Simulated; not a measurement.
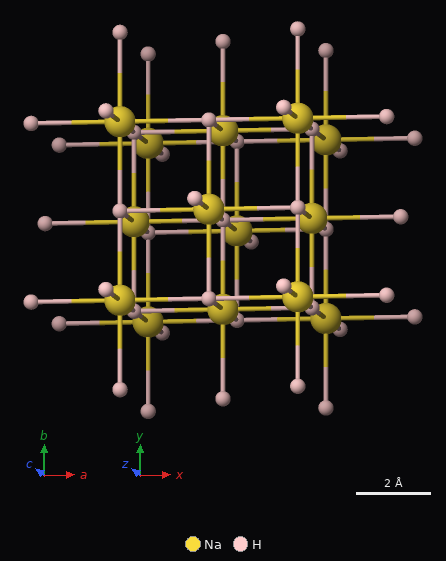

A crystal of NaH (Fm-3m): the cell is strained in shear in the xy plane, with the atoms kept at their fractional coordinates. x, y and z are the Cartesian axes of the input. The picture shows the reference cell. The picture is a ball-and-stick view of the conventional cell (4 times the calculation's cell), seen along the c axis, with a slight tilt. Lengths and directions refer to the drawn axes.

Level of theory: DFT r2SCAN, scalar-relativistic, plane waves, PAW. Settings: plane-wave cutoff 500 eV; k-point mesh 8 × 8 × 8; occupations gaussian; smearing width 0.05 eV; no spin polarisation. Energies (free energies at the smearing named) are counted from the cell as listed in its source, which wasn't relaxed.

The input:
```yaml
crystal:
  lattice:
    - [0.0, 2.44, 2.44]
    - [2.44, 0.0, 2.44]
    - [2.44, 2.44, 0.0]
  atoms:
    - { symbol: Na, position: [0.0, 0.0, 0.0] }
    - { symbol: H, position: [0.5, 0.5, 0.5] }
basis:
  ecutwfc: 500
kpoints:
  mp_grid: { grid: [8, 8, 8] }
hamiltonian:
  xc: r2scan
scf:
  occupations: { method: gaussian, width: 0.05 }
output:
  forces: true
  stress: true
  eigenvalues: true
```

> Give the energy at each point (the strain: −0.1500, −0.1125, −0.0750, −0.0375, 0.0000, 0.0187, 0.0375, 0.0562, 0.0750, 0.0937, 0.1125, 0.1312, 0.1500).

```tsv
engineering shear strain	energy change (meV/atom)
−0.1500	23.3
−0.1125	13.0
−0.0750	5.8
−0.0375	1.4
0.0000	0.0
0.0187	0.4
0.0375	1.4
0.0562	3.2
0.0750	5.8
0.0937	9.0
0.1125	13.0
0.1312	17.7
0.1500	23.3
```

Points that are alike by symmetry were computed once.

Of the computed points the lowest is at the strain 0.00, 0.0 meV/atom. The end points stand at 23.3 meV/atom (−0.15) and 23.3 meV/atom (0.15). The unrelaxed reference is under a pressure of −1.2 GPa. The distortion takes the space group from Fm-3m to Immm. At the strain −0.15 the cell of the drawing goes a 4.880 → 4.894 Å, b 4.880 → 4.894 Å, γ 90.0° → 98.6°.

As a plot (hollow markers are points alike by symmetry):

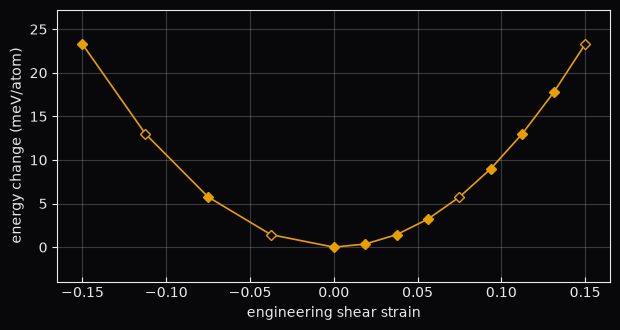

Run times: 9 of the runs behind this (r2SCAN single point; inputs of 2 atoms) needed 0.95 to 2.2 s of wall time each (median 2.1 s), on one thread (processor not recorded). The program was a development build.
